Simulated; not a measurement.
Ru: single-point calculation (part 2 of 2)

Ru (slab, 12 atoms in the cell); DFT PBE, scalar-relativistic, plane waves, PAW, no spin polarisation; cutoff 420 eV, 13×8×1 k-mesh, Gaussian smearing of 0.1 eV. The structure derives from an entry of the Crystallography Open Database.

**Output, continued**
```
  k-point 1: bands = ["-63.5698", "-63.5603", "-63.4837", "-63.4322", "-63.4178", "-63.4043", "-63.3421", "-63.3283", "-63.2861", "-63.2860", "-63.0054", "-63.0054", "-33.9826", "-33.9411", "-33.8396", "-33.8356", "-33.7141", "-33.6892", "-33.6409", "-33.5375", "-33.4911", "-33.4800", "-33.4264", "-33.3821", "-33.3553", "-33.3362", "-33.2429", "-33.2308", "-33.1951", "-33.1569", "-33.1567", "-33.1269", "-33.1191", "-33.1128", "-33.0946", "-33.0485", "-33.0348", "-33.0240", "-33.0235", "-33.0177", "-32.9851", "-32.9830", "-32.9311", "-32.9268", "-32.8057", "-32.8053", "-32.6926", "-32.6926", "2.0278", "2.6143", "3.4000", "3.6645", "3.6709", "3.7324", "3.9374", "4.0624", "4.1405", "4.1756", "4.5471", "4.6641", "4.9725", "5.2364", "5.7475", "6.1526", "6.2621", "6.3872", "6.5405", "6.5800", "6.7673", "6.8348", "6.8531", "6.9492", "7.0635", "7.1384", "7.1562", "7.2502", "7.2617", "7.3329", "7.5033", "7.5034", "7.6010", "7.6613", "7.7506", "7.7808", "7.9016", "8.1102", "8.2051", "8.2245", "8.2326", "8.2682", "8.3598", "8.5593", "8.6481", "8.6495", "8.7553", "8.8250", "8.9298", "9.0942", "9.2645", "9.5165", "9.6933", "9.7999", "9.8678", "10.3206", "10.3715", "10.7340", "10.7735", "10.9224", "10.9346", "11.0311", "11.0648", "11.1187", "11.2431", "11.3171", "11.3624", "12.3066"]
  k-point 2: bands = ["-63.5511", "-63.5432", "-63.4695", "-63.4400", "-63.4321", "-63.4035", "-63.3582", "-63.3386", "-63.2829", "-63.2829", "-63.0105", "-63.0105", "-33.9056", "-33.8886", "-33.8477", "-33.8287", "-33.7528", "-33.7154", "-33.6642", "-33.5255", "-33.4171", "-33.3920", "-33.3795", "-33.3523", "-33.3277", "-33.3102", "-33.2726", "-33.2192", "-33.2080", "-33.1712", "-33.1464", "-33.1388", "-33.1373", "-33.1371", "-33.0986", "-33.0977", "-33.0592", "-33.0591", "-33.0301", "-33.0124", "-33.0120", "-33.0052", "-32.9299", "-32.9267", "-32.8476", "-32.8471", "-32.7054", "-32.7054", "2.5040", "3.0383", "3.4842", "3.5840", "3.8189", "3.8256", "3.9961", "4.0445", "4.3220", "4.3618", "4.7251", "4.8386", "5.4409", "5.4418", "5.5394", "5.7611", "5.9502", "6.1609", "6.3572", "6.4201", "6.5901", "6.6338", "6.7491", "6.8508", "6.9013", "6.9154", "7.0584", "7.1207", "7.2345", "7.2553", "7.2622", "7.4588", "7.5445", "7.5872", "7.6352", "7.6846", "7.9638", "8.0623", "8.0734", "8.2628", "8.4646", "8.6315", "8.8751", "8.9403", "8.9527", "8.9776", "9.0883", "9.2931", "9.3361", "9.5321", "9.5366", "9.5540", "9.7502", "9.9409", "10.0882", "10.1446", "10.1823", "10.4226", "10.4598", "10.7077", "10.7920", "10.8006", "10.8572", "10.9494", "11.0610", "11.0995", "11.2259", "11.7779"]
  k-point 34: bands = ["-63.4333", "-63.4333", "-63.4298", "-63.4298", "-63.3573", "-63.3573", "-63.3451", "-63.3451", "-63.2322", "-63.2322", "-62.9702", "-62.9702", "-33.9315", "-33.9315", "-33.9256", "-33.9256", "-33.8647", "-33.8647", "-33.8495", "-33.8495", "-33.6601", "-33.6601", "-33.6210", "-33.6210", "-33.3999", "-33.3999", "-33.3400", "-33.3400", "-33.3162", "-33.3162", "-33.2804", "-33.2804", "-33.2276", "-33.2276", "-33.2052", "-33.2052", "-33.1486", "-33.1486", "-33.1348", "-33.1348", "-33.0987", "-33.0987", "-32.9731", "-32.9731", "-32.9305", "-32.9305", "-32.8785", "-32.8785", "3.7645", "3.7645", "3.7784", "3.7784", "4.1414", "4.1414", "4.1680", "4.1680", "4.5707", "4.5707", "4.8955", "4.8955", "5.2409", "5.2409", "5.2736", "5.2736", "5.5479", "5.5479", "5.7556", "5.7556", "6.1168", "6.1168", "6.1785", "6.1785", "7.0949", "7.0949", "7.5539", "7.5539", "7.7697", "7.7697", "8.0126", "8.0126", "8.2719", "8.2719", "8.3497", "8.3497", "8.5286", "8.5286", "8.5579", "8.5579", "9.0504", "9.0504", "9.2433", "9.2433", "10.0073", "10.0073", "10.1818", "10.1818", "10.4032", "10.4032", "10.7740", "10.7740", "11.0039", "11.0039", "11.0676", "11.0676", "11.1496", "11.1496", "11.1925", "11.1925", "12.7384", "12.7384", "13.0632", "13.0632", "13.2700", "13.2700", "13.5081", "13.5081"]
```

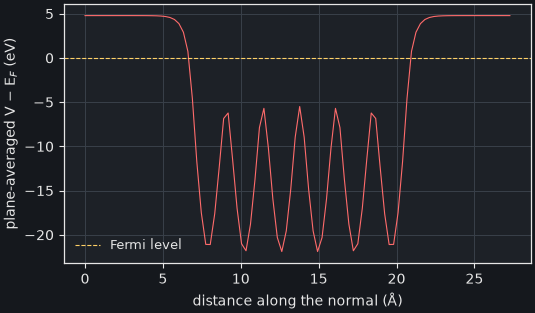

Fig. 1: Plane average of the electrostatic potential energy of an electron across the cell, from the Fermi level. The vacuum level lies 4.78 eV above the Fermi level.

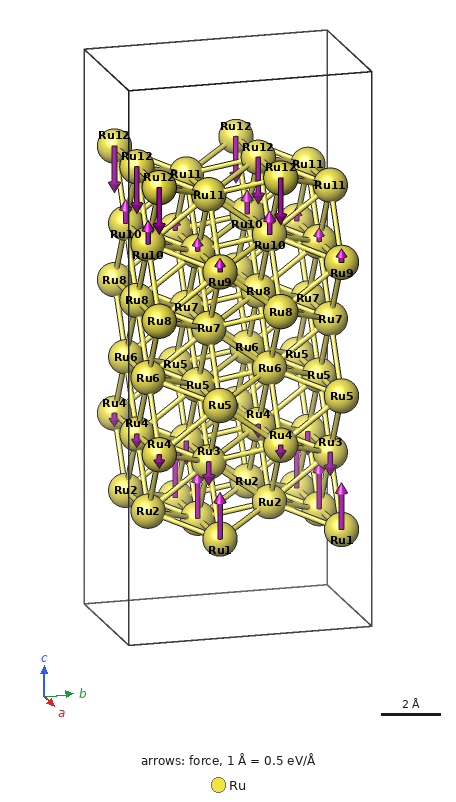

Fig. 2: Forces on the atoms as pink arrows (ball-and-stick view of the 2 × 2 repeat of the cell, with the vacuum cut short, seen slightly off an axis; atoms are numbered from 1 in the order of the input); the smallest are left out. The largest act on Ru1, Ru12 (0.84 eV/Å); Ru3, Ru10 (0.43 eV/Å). The geometry is not a stationary point of this energy.

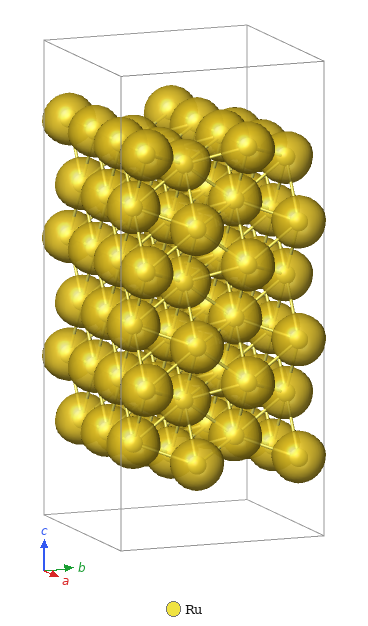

Fig. 3: Isosurface of the valence charge density (pseudo) at 0.6 e/Å³ (yellow), seen slightly off an axis. Sticks mark near contacts. At this value the density breaks into separate islands; it holds about 80 % of the electrons treated as valence (semicore included). It is pinched off along the Ru–Ru (2.66 Å) and Ru–Ru (2.72 Å) contacts. On the grid the lowest density along these lines, outside the cores, is 0.41 e/Å³ (Ru–Ru, 2.66 Å) and 0.38 e/Å³ (Ru–Ru, 2.72 Å). The fields are those of the smooth PAW valence density.

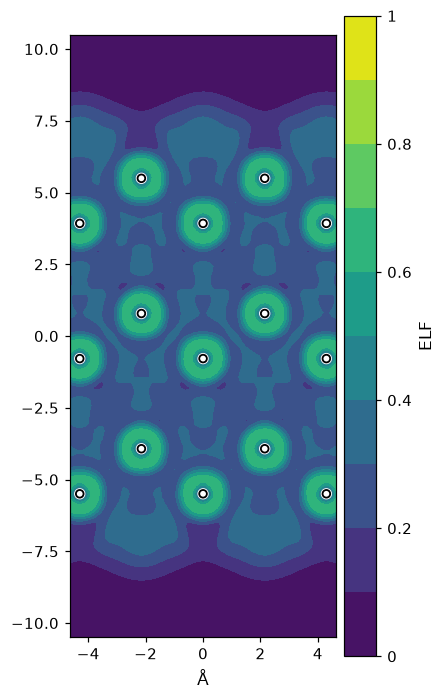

Fig. 4: Electron localisation function on the (100) plane of the calculation cell, a cut from vacuum to vacuum. Circles mark the nuclei in the plane (Ru). Atoms in the plane: Ru. Ru–Ru (2.66 Å): the ELF is about 0.30 at the midpoint (no shared electron pair). The strong features right at Ru lie inside the PAW spheres (semicore, d or f shells) and say nothing about bonding.

This output came from the following input.

**Input**
```yaml
crystal:
  lattice:
    - [2.7200250913, 0.0, 0.0]
    - [0.0, 4.2967694965, 0.0]
    - [0.0, 0.0, 27.5632577492]
  atoms:
    - { symbol: Ru, position: [0.0, 0.75, 0.2721013629] }
    - { symbol: Ru, position: [0.5, 0.25, 0.3005886926] }
    - { symbol: Ru, position: [0.5, 0.75, 0.3575633518] }
    - { symbol: Ru, position: [0.0, 0.25, 0.3860506815] }
    - { symbol: Ru, position: [0.0, 0.75, 0.4430253407] }
    - { symbol: Ru, position: [0.5, 0.25, 0.4715126704] }
    - { symbol: Ru, position: [0.5, 0.75, 0.5284873296] }
    - { symbol: Ru, position: [0.0, 0.25, 0.5569746593] }
    - { symbol: Ru, position: [0.0, 0.75, 0.6139493185] }
    - { symbol: Ru, position: [0.5, 0.25, 0.6424366482] }
    - { symbol: Ru, position: [0.5, 0.75, 0.6994113074] }
    - { symbol: Ru, position: [0.0, 0.25, 0.7278986371] }
basis:
  ecutwfc: 420
kpoints:
  mp_grid: { grid: [13, 8, 1] }
hamiltonian:
  xc: pbe
scf:
  occupations: { method: gaussian, width: 0.1 }
output:
  forces: true
  stress: true
  eigenvalues: true
  write_density: true
  write_potential: true
  elf: true
  volumetric_format: npy
efield:
  axis: 3
  dipole_correction: true
```

Launch command:
```bash
dft run input.yaml --threads 2 --pin off --max-ram 5120MiB --backend cpu --events-out ev --progress --plain --runs-dir out
```

**Results in brief**

```csv
quantity,value
outcome,converged
electrons treated,192
free energy,−70539.8547 eV
"work function, top face",4.78 eV
"work function, bottom face",4.78 eV
Fermi energy,9.602 eV
gap on the k-point mesh,none (metallic)
work function (upper face),4.78 eV
largest force (length of the vector),0.838 eV/Å
hardware,"2 threads of Intel Xeon @ 2.90GHz (Ice Lake), 64 GiB of memory available, shared host"
wall time,63 s (CPU time 2.1 min)
peak memory,1.3 GiB
```

The program warns: the exchange-correlation potential is rough where the density is thin.
